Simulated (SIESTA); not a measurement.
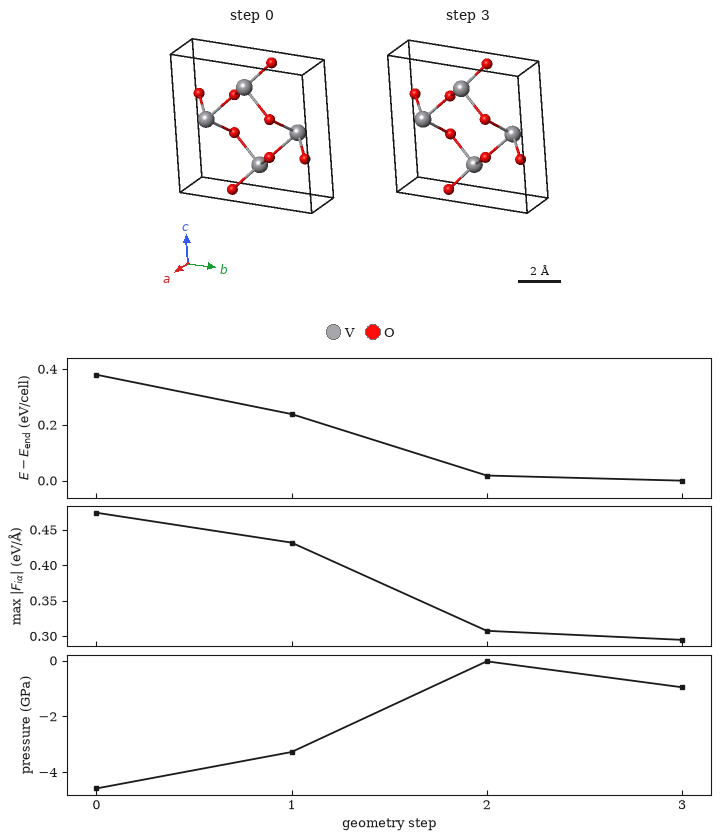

First and last geometry of a relaxation of solid VO₂ (set up in P-1), with the history of the run. Style: ball-and-stick. Shown: the cell of the calculation, slightly off an axis.

The run lets cell and atoms move.

Method: Kohn-Sham DFT of a periodic cell, PBE, PseudoDojo 0.4 standard, converted to PSML in SIESTA.

Input
```
SystemName                      VO2
SystemLabel                     VO2
NumberOfSpecies                 2
NumberOfAtoms                   12
%block ChemicalSpeciesLabel
  1  23 V
  2   8 O
%endblock ChemicalSpeciesLabel

LatticeConstant                 1.0 Ang
%block LatticeVectors
     2.9329758316     0.0000000000     0.0000000000
     1.1360450753     7.2714389683     0.0000000000
     1.2852847773    -0.0014234636     7.3028941829
%endblock LatticeVectors
AtomicCoordinatesFormat         Fractional
%block AtomicCoordinatesAndAtomicSpecies
     0.3329010000     0.8188680000     0.4814250000  1  V
     0.8263880000     0.5185210000     0.8194710000  1  V
     0.1736120000     0.4814790000     0.1805290000  1  V
     0.6670990000     0.1811320000     0.5185750000  1  V
     0.2148120000     0.6341700000     0.9461700000  2  O
     0.8240000000     0.9461110000     0.3663330000  2  O
     0.7851880000     0.3658300000     0.0538300000  2  O
     0.1760000000     0.0538890000     0.6336670000  2  O
     0.1300160000     0.2962240000     0.3805010000  2  O
     0.5186040000     0.6210170000     0.2937060000  2  O
     0.4813960000     0.3789830000     0.7062940000  2  O
     0.8699840000     0.7037760000     0.6194990000  2  O
%endblock AtomicCoordinatesAndAtomicSpecies

%block kgrid.MonkhorstPack
    6   0   0  0.0
    0   3   0  0.0
    0   0   3  0.0
%endblock kgrid.MonkhorstPack
XC.Functional                   GGA
XC.Authors                      PBE
PAO.BasisSize                   DZDP
PAO.EnergyShift                 0.002 Ry
Mesh.Cutoff                     800 Ry
Spin                            polarized
%block DM.InitSpin
    1   2.000
    2   2.000
    3   2.000
    4   2.000
    5   0.000
    6   0.000
    7   0.000
    8   0.000
    9   0.000
   10   0.000
   11   0.000
   12   0.000
%endblock DM.InitSpin
OccupationFunction              FD
ElectronicTemperature           0.05 eV
MaxSCFIterations                200
SCF.MustConverge                false
SCF.Mixer.Method                Pulay
SCF.Mixer.Weight                0.1
SCF.Mixer.History               10
SCF.DM.Tolerance                5.0e-05
SCF.H.Tolerance                 1.0e-03 eV
WriteForces                     true
Charge.Mulliken                 end
MD.TypeOfRun                    Broyden
MD.Steps                        40
MD.MaxForceTol                  0.02 eV/Ang
MD.MaxDispl                     0.1 Ang
WriteCoorStep                   true
AtomCoorFormatOut               Fractional
MD.VariableCell                 true
MD.MaxStressTol                 0.1 GPa
%block PAO.PolarizationScheme
  V non-perturbative
  O non-perturbative
%endblock PAO.PolarizationScheme
```

Run as
```bash
siesta VO2.fdf > VO2.out 2>&1
```

> Read the history and describe the run.

The run was cut off at its time limit before it had confirmed the relaxation, so the last structure need not be the relaxed one. The energy falls by 0.379 eV per cell of the calculation in 3 geometry steps. The largest force component goes from 0.47 to 0.29 eV/Å. The pressure goes from −4.58 to −0.95 GPa. The largest moves relative to the cell, 0.054 Å, are those of O atoms. By element the largest moves are O 0.054 Å, V 0.044 Å. Cell: a 2.933 → 2.891 Å (−1.4 %), b 7.360 → 7.320 Å (−0.5 %), c 7.415 → 7.353 Å (−0.8 %), α 88.5° → 88.2°, β 80.0° → 79.6°, γ 81.1° → 79.8°. Volume −3.3 %. Some distances before and after: O–V 1.989 → 1.886 Å, O–V 1.950 → 1.888 Å, O–V 1.856 → 1.916 Å, V–V 3.014 → 3.063 Å. Bond angles that change, for instance: O–V–O 173.1° → 170.1°, O–V–O 174.5° → 171.7°, O–V–O 174.8° → 172.1°. The space group stays P-1 (No. 2). Cost: 42 min on 1 thread of Intel(R) Xeon(R) Platinum 8375C CPU @ 2.90GHz (Ice Lake), on a shared host, peak memory 1 GiB.
